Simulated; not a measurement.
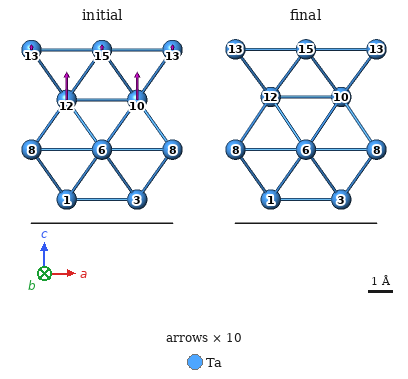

The structure of a slab of composition Ta (cut from the Fm-3m phase) before (left) and after (right) a constrained relaxation, at one scale. The purple arrows give the displacements, 10 times their true length.

The picture is a ball-and-stick view of the cell of the calculation, outlined in the plane, without the vacuum, seen along the b axis.

Case: clean slab, lower planes held. The slab is the (1 0 0) face of Ta. 8 atoms are held fixed.

All numbers below come from DFT PBE, scalar-relativistic, plane waves, PAW. (plane-wave cutoff 420 eV; k-point mesh 3 × 3 × 1; occupations gaussian; smearing width 0.1 eV; no spin polarisation; dipole correction; atoms relaxed in a fixed cell; force threshold 0.03 eV/Å; at most 70 steps)

### Describe what moved and what it gained.

Over 3 accepted moves (4 points after the start) the energy falls by 0.260 eV per cell of the calculation. Largest force component left free by the constraints: 1.1 eV/Å at the start, 0.0032 eV/Å at the end. The line search rejected the trial step at point 1 of the run, counted from 0. The largest moves, 0.12 Å, are those of Ta atoms. The cell doesn't change. Near-neighbour distances that change, for instance: Ta–Ta 2.986 → 3.072 Å, Ta–Ta 2.986 → 2.920 Å. The run took 26 s on 4 threads of Intel(R) Xeon(R) 6975P-C (Granite Rapids) (shared host), peak memory 1.5 GiB.
